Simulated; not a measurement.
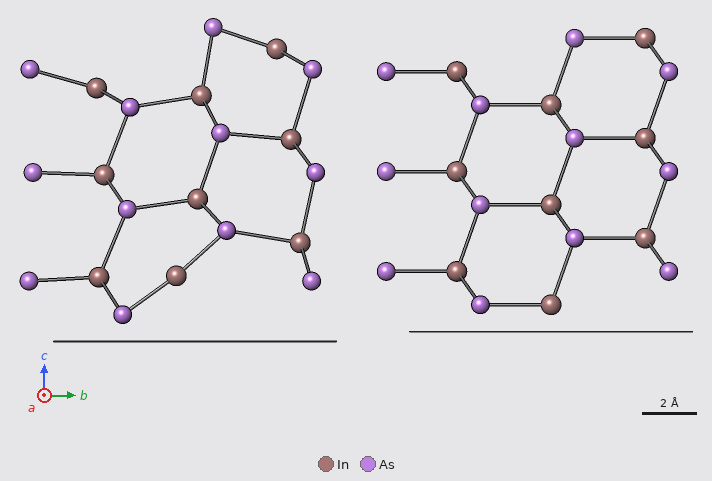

Two geometries of a slab of composition InAs (cut from the F-43m phase), drawn at one scale. One is the start of a relaxation, the other its converged end. Style: ball-and-stick. Shown: the 2 × 1 repeat of the cell, outlined in the plane, without the vacuum (origin shifted), along the a axis.

The calculation used DFT PBEsol, scalar-relativistic, plane waves, PAW. (plane-wave cutoff 420 eV; k-point mesh 8 × 4 × 1; occupations gaussian; smearing width 0.1 eV; no spin polarisation; dipole correction; atoms relaxed in a fixed cell; force threshold 0.02 eV/Å; at most 60 steps)

Which of the two is the end point?

Answer. The left one is the relaxed one. Case: (2 1 1) slab, atoms relaxed. The slab is the (2 1 1) face of InAs. An In atom moves most relative to the layer's centre: 1.28 Å at 33° to the normal (+c side). By element the largest moves are In 1.28 Å, As 0.45 Å. The cell stays as it was. Near-neighbour distances that change, for instance: As–In 2.636 → 2.471 Å, As–In 2.636 → 2.788 Å, As–In 2.636 → 2.498 Å, As–In 2.636 → 2.525 Å. Among the angles between lasting bonds that change: As–In–As 109.5° → 173.8°, In–As–In 109.5° → 81.1°, In–As–In 109.5° → 87.9°. The energy falls by 1.772 eV per cell of the calculation in 10 geometry steps. Largest force component: 1.1 eV/Å at the start, 0.011 eV/Å at the end. Cost: 30 min on 2 threads of Intel(R) Xeon(R) Platinum 8259CL CPU @ 2.50GHz (Skylake/Cascade Lake) (shared host), peak memory 3.2 GiB.
